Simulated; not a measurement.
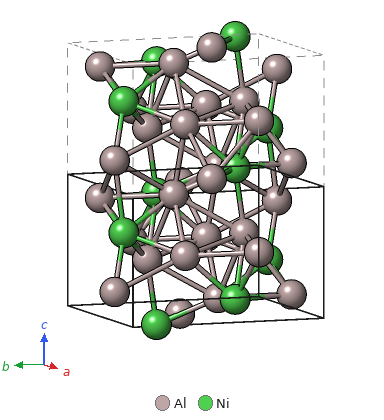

Ball-and-stick representation of a periodic structure, projected from a general direction. Shown are 1×1×2 repeats of the conventional unit cell, one of them outlined in solid lines. Cell: a = 6.466 Å, b = 7.163 Å, c = 4.649 Å, α = 90.00°, β = 90.00°, γ = 90.00°.

Characterise what is shown.

The stoichiometry is Al3Ni. It belongs to space group Pnma (No. 62) and has a primitive orthorhombic lattice. There are 16 atoms in the cell: 12 Al, 4 Ni. The numbers of neighbours within bonding distance are Al 9 to 10 (mean 9.7) and Ni 9.

It derives from a structure listed in the Materials Project. It was relaxed at fixed volume with the program, DFT r2SCAN, scalar-relativistic, plane waves, PAW.

At this level of theory the run's own cell isn't at rest (compressed, at 9 GPa), so its distances can differ from those at equilibrium, the more so the softer the solid.

Timing: the r2SCAN fixed-volume relaxation behind this (16 atoms in its input) took 2 min of wall time on 4 threads of virtual AMD Turin (Zen 5), with a peak memory of 1.8 GiB. The host was shared, and the program was a development build.
